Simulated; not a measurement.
# Run report: Se, geometry relaxation (part 2 of 2)

The same run, continued: Se (P3₂21, 3 atoms in the cell); DFT PBEsol, scalar-relativistic, plane waves, PAW, no spin polarisation; cutoff 420 eV, 12×12×8 k-mesh, Gaussian smearing of 0.02 eV. The structure derives from an entry of the Crystallography Open Database. It belongs to a series of runs on one base structure; here: equal strain along all axes, cell held, atoms relaxed: -6.0 %.

Geometry of the input (Å; fractional positions):
```
3.7962  0.0000  0.0000
-1.8981  3.2876  0.0000
0.0000  0.0000  4.8142
Se 0.2706  0.0000  0.1667
Se 0.0000  0.2706  0.8333
Se 0.7294  0.7294  0.5000
```

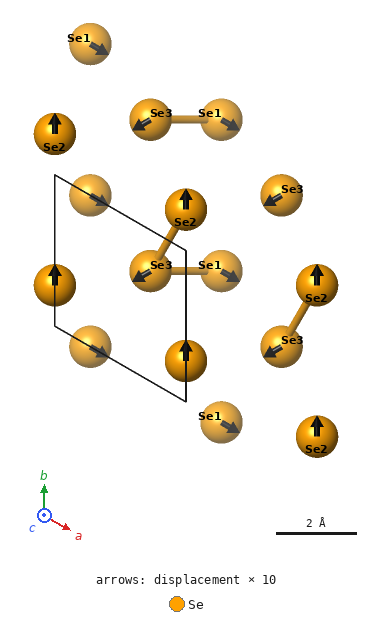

**Figure 1.** The starting structure with the displacements as black arrows, magnified 10 times (ball-and-stick view of the cell of the calculation, repeated 2 × 2 × 1, along the c axis). The energy falls by 8.8 meV per atom in 4 geometry steps. Largest force component: 0.39 eV/Å at the start, 0.00067 eV/Å at the end. The largest moves, 0.054 Å, are those of Se1, Se2 and Se3. The cell stays as it was. Among the contacts that change: Se1–Se2 2.396 → 2.466 Å. Among the angles that change: Se2–Se1–Se3 100.0° → 97.8°. The space group stays P3_221 (No. 154). (Atoms are counted from 1 in the order of the input.)

```
SCF converged after 6 iterations
Free energy (F): -16272.274650 eV
Harris-Foulkes:  -16272.274650 eV  (|F-HF|=3.64e-12)
Internal energy: -16272.274472 eV  (E = F + TS)
E sigma→0 (E₀):  -16272.274561 eV
Entropy (-TS):   -0.000178 eV (-0.059 meV/atom)
Fermi energy:    11.995730 eV
--- Per-component energies (eV) ---
  E_band       = -1025.900529
  E_kinetic    = 357.544505
  E_local      = -6437.358034  (includes V_loc(G=0)·N_el)
  E_nonlocal   = -1773.305969
  E_hartree    = 3237.295122
  E_xc         = -311.903728
  E_vxc        = -296.691947  (∫ρ·V_xc dr)
  E_paw        = -5605.406068  (= ΣΔE_a)
  E_vpaw       = 649.322329  (= ΣTr[D̂ρ^β])
  E_aug_tail   = -0.001757  (compensation charges beyond the density's cutoff)
  E_ewald      = -5742.163895
  E_core_change = 3.025351  (= ΣΔE_core)
  E_smearing   = -0.000178  (= −TS)
  E_closure    = -0.000000  (closes the sum)
  Σ components = -16272.274650   (vs F -16272.274650, Δ=0.00e0)
--- Forces (eV/Å), atoms counted from 1 ---
  atom   1  Se     0.00067226    -0.00000000     0.00000000
  atom   2  Se    -0.00033613     0.00058220     0.00000000
  atom   3  Se    -0.00033613    -0.00058220    -0.00000000
  max |Σ_I F_I| component: 2.08e-17 eV/Å
--- Stress (GPa, compression-positive) ---
        9.372767      -0.000000      -0.000000
       -0.000000       9.372767      -0.000000
       -0.000000      -0.000000      13.922022
  P = ⅓ Tr σ = 10.8892 GPa (108.892 kbar)
--- Band table (eV; the first three rows and the last of 131) ---
  k-point 0: bands = ["-37.0539", "-37.0539", "-37.0285", "-37.0285", "-37.0267", "-36.9885", "-36.9090", "-36.9090", "-36.9083", "-36.8901", "-36.8865", "-36.8865", "-36.8578", "-36.8513", "-36.8513", "-5.5872", "-0.6456", "-0.6456", "7.5394", "8.3110", "8.3110", "9.2654", "9.2654", "10.0339", "13.2847", "13.2847", "13.6108", "18.0151", "18.0151"]
  k-point 1: bands = ["-37.0599", "-37.0468", "-37.0299", "-37.0269", "-37.0265", "-36.9903", "-36.9094", "-36.9084", "-36.9084", "-36.8899", "-36.8866", "-36.8865", "-36.8572", "-36.8524", "-36.8505", "-5.5027", "-1.6986", "0.4345", "7.5853", "8.1009", "8.3393", "9.3204", "9.4432", "10.0667", "12.9887", "13.0760", "13.3620", "17.5423", "18.7329"]
  k-point 2: bands = ["-37.0644", "-37.0395", "-37.0309", "-37.0275", "-37.0236", "-36.9953", "-36.9096", "-36.9086", "-36.9078", "-36.8895", "-36.8870", "-36.8866", "-36.8557", "-36.8535", "-36.8502", "-5.2502", "-2.6718", "1.4526", "7.7112", "7.7314", "8.2818", "9.5535", "9.7695", "10.1620", "12.4140", "12.5762", "12.7822", "17.0503", "18.1157"]
  k-point 130: bands = ["-37.0673", "-37.0297", "-37.0293", "-37.0293", "-37.0094", "-37.0094", "-36.9106", "-36.9106", "-36.9044", "-36.8914", "-36.8861", "-36.8861", "-36.8626", "-36.8626", "-36.8387", "-2.6105", "-2.6105", "-0.9226", "4.5990", "4.5990", "4.6037", "11.0177", "12.0751", "12.0751", "12.5870", "13.2641", "13.2641", "19.1831", "19.9387"]
--- Relaxed structure (5 steps of the walk, 5 accepted, 0 SCFs on fresh bases) ---
  F+E_penalty+E_count = -16272.27464997 eV   max|allowed force component| = 6.723e-4 eV/Å
  atoms:
    - { symbol: Se, position: [0.2847819028680195, -9.252995166561034e-20, 0.16666666666666669] }
    - { symbol: Se, position: [2.7755575615628914e-17, 0.28478190286801947, 0.8333333333333334] }
    - { symbol: Se, position: [0.7152180971319804, 0.7152180971319804, 0.5] }
```

Trajectory as extended XYZ (Å, eV, eV/Å), 5 frames, from step=1 to step=5:
```
3
Lattice="3.7962 0.0000 0.0000 -1.8981 3.2876 0.0000 0.0000 0.0000 4.8142" Properties=species:S:1:pos:R:3:forces:R:3 step=1 energy=-16272.24820
Se    1.0272    0.0000    0.8024    0.3943   0.0000   0.0000
Se   -0.5136    0.8896    4.0118   -0.1971   0.3415   0.0000
Se    1.3845    2.3980    2.4071   -0.1971  -0.3415   0.0000
3
Lattice="3.7962 0.0000 0.0000 -1.8981 3.2876 0.0000 0.0000 0.0000 4.8142" Properties=species:S:1:pos:R:3:forces:R:3 step=2 energy=-16272.26694
Se    1.0491    0.0000    0.8024    0.1811   0.0000   0.0000
Se   -0.5246    0.9086    4.0118   -0.0905   0.1568   0.0000
Se    1.3735    2.3790    2.4071   -0.0905  -0.1568   0.0000
3
Lattice="3.7962 0.0000 0.0000 -1.8981 3.2876 0.0000 0.0000 0.0000 4.8142" Properties=species:S:1:pos:R:3:forces:R:3 step=3 energy=-16272.27375
Se    1.0686    0.0000    0.8024    0.0526   0.0000   0.0000
Se   -0.5343    0.9255    4.0118   -0.0263   0.0455   0.0000
Se    1.3638    2.3621    2.4071   -0.0263  -0.0455   0.0000
3
Lattice="3.7962 0.0000 0.0000 -1.8981 3.2876 0.0000 0.0000 0.0000 4.8142" Properties=species:S:1:pos:R:3:forces:R:3 step=4 energy=-16272.27460
Se    1.0781    0.0000    0.8024    0.0109   0.0000   0.0000
Se   -0.5390    0.9337    4.0118   -0.0055   0.0095   0.0000
Se    1.3590    2.3539    2.4071   -0.0055  -0.0095   0.0000
3
Lattice="3.7962 0.0000 0.0000 -1.8981 3.2876 0.0000 0.0000 0.0000 4.8142" Properties=species:S:1:pos:R:3:forces:R:3 step=5 energy=-16272.27465
Se    1.0811    0.0000    0.8024    0.0007   0.0000   0.0000
Se   -0.5405    0.9362    4.0118   -0.0003   0.0006   0.0000
Se    1.3575    2.3513    2.4071   -0.0003  -0.0006   0.0000
```

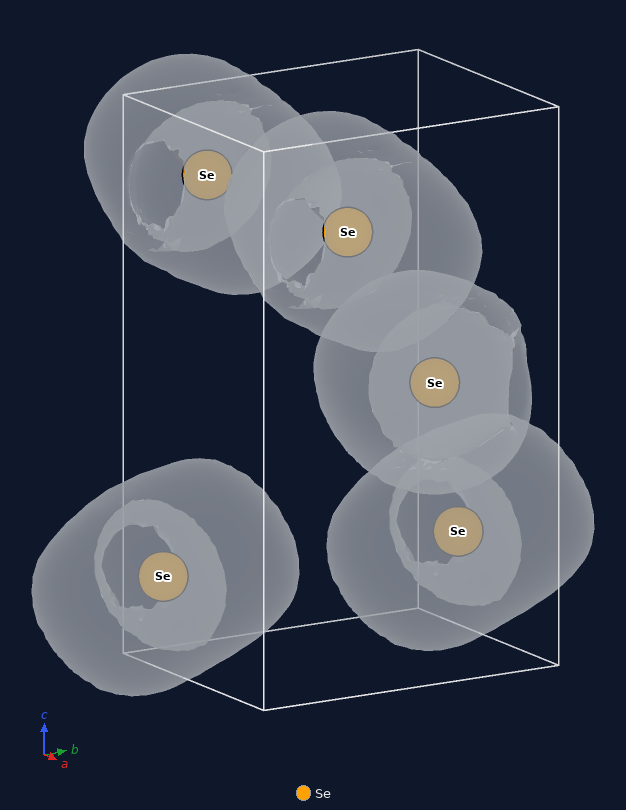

**Figure 2.** Isosurface of the ELF at 0.7 (grey), seen slightly off an axis. Only the valence region is drawn (cores and ρ < 0.01 e/Å³ removed). Sticks mark near contacts. The outline is the cell set on symmetry axes. The plotted fields are those of the smooth pseudo-waves, so they aren't physical inside the PAW spheres.

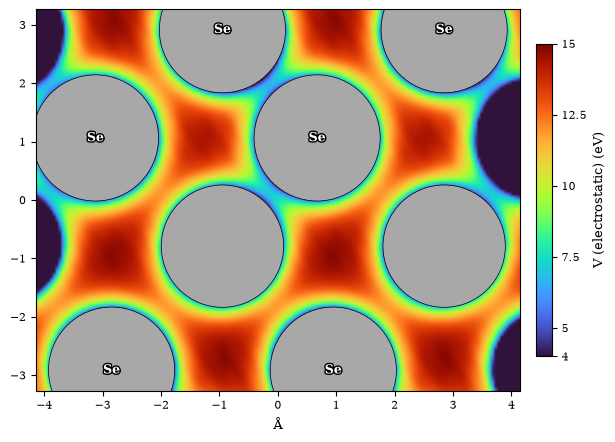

**Figure 3.** Electrostatic potential (local pseudopotential plus Hartree) felt by an electron on the (101̄) plane of the conventional cell. Grey discs, where drawn, cover atomic cores. Outside the cores the potential energy rises away from the atoms and is highest about 1.9 Å from the nearest atoms; outside the discs it spans about 11 eV, and its zero is arbitrary.

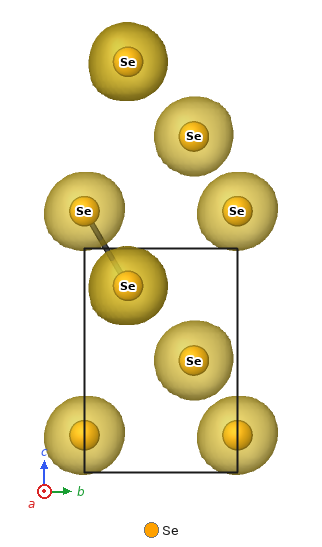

**Figure 4.** Isosurface of the valence charge density (pseudo) at 0.8 e/Å³ (yellow), seen along the a axis. Sticks mark near contacts. The outline is the cell set on symmetry axes. At this value the density breaks into separate islands; it holds about 75 % of the electrons treated as valence. It is pinched off along the Se–Se (2.47 Å) contacts. On the grid the lowest density along these lines, outside the cores, is 0.56 e/Å³ (Se–Se, 2.47 Å).

Key numbers:

- outcome: converged
- space group (tolerance 0.01 Å): P3₂21 (154)
- electrons treated: 48
- free energy: −16272.2746 eV
- Fermi energy: 11.996 eV
- gap on the k-point mesh: none (metallic)
- pressure: 10.89 GPa
- final volume: 60.08 Å³
- largest force (length of the vector) at the end: 0.001 eV/Å
- final cell: a = 3.796 Å, b = 3.796 Å, c = 4.814 Å, α = 90.00°, β = 90.00°, γ = 120.00°
- wall time: 30 s
- peak memory: 0.52 GiB

The program warns: the SCF threshold is looser than advised for the printed stress. The cell is under a pressure of 10.9 GPa at this level, so it is not at its volume of zero pressure.

Hardware used: one thread of AMD EPYC 9R45 (Zen 5). The host was shared with other jobs. The program was a development build.
